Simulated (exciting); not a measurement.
# ThSi$_{2}$: 5 runs along one coordinate

System: ThSi$_{2}$ (P6/mmm, 3 atoms in the cell).
Method: Kohn-Sham DFT of a periodic cell, PBEsol, all-electron LAPW+lo, shipped species files, no spin polarisation (exciting sodium).

The 5 runs differ only in the geometry, by an even scaling of the cell at fixed fractional positions. The structure derives from an entry of the Crystallography Open Database.

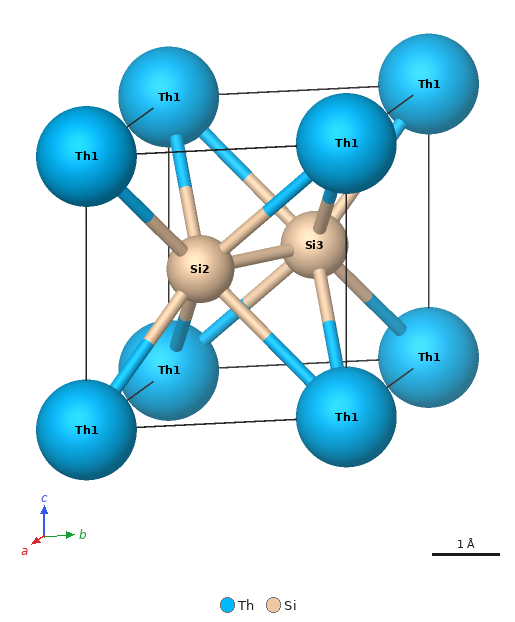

Figure 1. The structure of run 3 (ball-and-stick view of the cell of the calculation, seen slightly off an axis; atoms are numbered from 1 in the order of the input).

### Input of run 3
```
<input>
  <title>ThSi2</title>
  <structure speciespath="./" tshift="false">
    <crystal scale="1">
      <basevect>7.530558606634 0.000000000000 0.000000000000</basevect>
      <basevect>-3.765279303317 6.521655058068 0.000000000000</basevect>
      <basevect>0.000000000000 0.000000000000 7.974644245921</basevect>
    </crystal>
    <species speciesfile="Th.xml" rmt="2.3">
      <atom coord="0.000000000000 0.000000000000 0.000000000000"/>
    </species>
    <species speciesfile="Si.xml" rmt="2">
      <atom coord="0.666666666700 0.333333333300 0.500000000000"/>
      <atom coord="0.333333333300 0.666666666700 0.500000000000"/>
    </species>
  </structure>
  <groundstate do="fromscratch" ngridk="8 8 6" rgkmax="8.3" gmaxvr="14" lmaxapw="10" lmaxmat="10" lmaxvr="8" xctype="GGA_PBE_SOL" stype="Fermi Dirac" swidth="0.00183747" nempty="18" ValenceRelativity="iora*" epsengy="1e-05" epspot="1e-05" maxscl="60" tforce="true" outputlevel="normal"/>
  <properties>
    <chargedensityplot>
      <plot3d>
        <box grid="20 20 22">
          <origin coord="0 0 0"/>
          <point coord="1 0 0"/>
          <point coord="0 1 0"/>
          <point coord="0 0 1"/>
        </box>
      </plot3d>
    </chargedensityplot>
    <elfplot>
      <plot3d>
        <box grid="20 20 22">
          <origin coord="0 0 0"/>
          <point coord="1 0 0"/>
          <point coord="0 1 0"/>
          <point coord="0 0 1"/>
        </box>
      </plot3d>
    </elfplot>
    <exccplot>
      <plot3d>
        <box grid="20 20 22">
          <origin coord="0 0 0"/>
          <point coord="1 0 0"/>
          <point coord="0 1 0"/>
          <point coord="0 0 1"/>
        </box>
      </plot3d>
    </exccplot>
  </properties>
</input>
```

Command:
```bash
OMP_NUM_THREADS=1 exciting_smp
```

Lattice vectors (Å) and fractional positions of run 3:
```
   3.985000    0.000000    0.000000
  -1.992500    3.451111    0.000000
   0.000000    0.000000    4.220000
Th  0.000000  0.000000  0.000000
Si  0.666667  0.333333  0.500000
Si  0.333333  0.666667  0.500000
```

Run 2 has the same physical settings and fractional positions; its lattice vectors (Å) are:
```
   3.958254    0.000000    0.000000
  -1.979127    3.427949    0.000000
   0.000000    0.000000    4.191677
```

### Results, with one run withheld

| run | volume per atom (Å³) | free energy per atom, from the lowest run given (meV) |
| --- | --- | --- |
| 1 | 18.572 | 38.59 |
| 2 | 18.959 | ? |
| 3 | 19.345 | 6.16 |
| 4 | 20.119 | 0.00 |
| 5 | 20.506 | 7.19 |

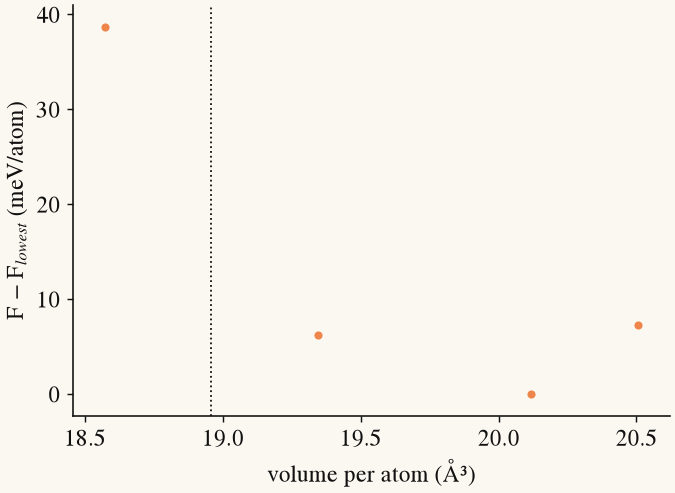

Figure 2. Free energy per atom of the runs given; the dotted line marks run 2.

What should run 2 give?

A quadratic polynomial in V^(−2/3) (the Birch–Murnaghan form), fitted to the 4 runs given, misses them by at most 0.60 meV per atom. With x = V^(−2/3) − 0.13751 Å⁻², it reads F = 1.1389 + 2478.1 x + 9.6671e+05 x² (meV per atom). At run 2 it gives 18.41 meV per atom, and the run itself gives 18.66. The fit has its minimum at 19.888 Å³ per atom, where V d²F/dV² gives 128 GPa. Cell shape and fractional positions are held, so this is the stiffness under even scaling; the relaxed bulk modulus wasn't computed.

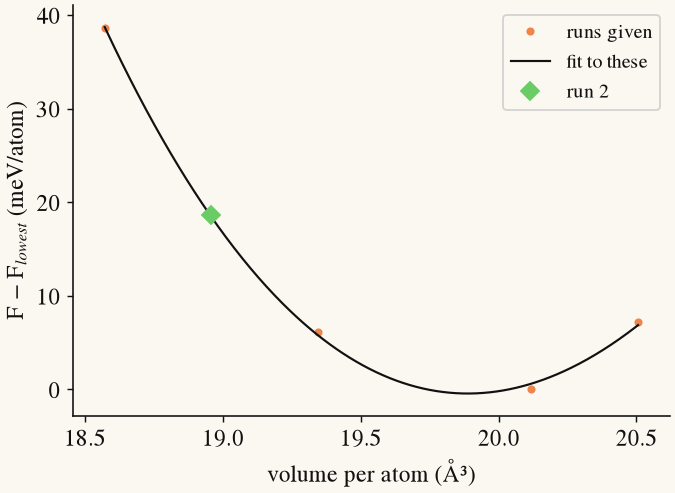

Figure 3. The fit and the withheld run.

### Some lines of the output (run 2)
```
[...]
 Fermi energy                               :         0.46734509
 DOS at Fermi energy (states/Ha/cell)       :        34.02169731
 Absolute change in total energy   (target) :  0.688231E-04  ( 0.100000E-04)
 Total energy                               :    -27109.05601752
 DOS at Fermi energy (states/Ha/cell)       :        34.02169601
 Absolute change in total energy   (target) :  0.128362E-04  ( 0.100000E-04)
 Total energy                               :    -27109.05601750
 DOS at Fermi energy (states/Ha/cell)       :        34.02169720
 Absolute change in total energy   (target) :  0.125037E-07  ( 0.100000E-04)
 Total energy                               :    -27109.05601693
 DOS at Fermi energy (states/Ha/cell)       :        34.02169748
 Absolute change in total energy   (target) :  0.570428E-06  ( 0.100000E-04)
 Total energy                               :    -27109.05601666
 DOS at Fermi energy (states/Ha/cell)       :        34.02169732
```

Notes: Spin–orbit coupling is left out, which matters for Th.

Wall time of the runs with 3 atoms in the input: PBEsol single point, 5 min; PBEsol equation of state (4 runs), 4.5 to 5.7 min each. They ran on one thread of Intel Xeon Platinum 8375C (Ice Lake). Each time covers all that its run computed. The hosts were shared, so the times are rough.
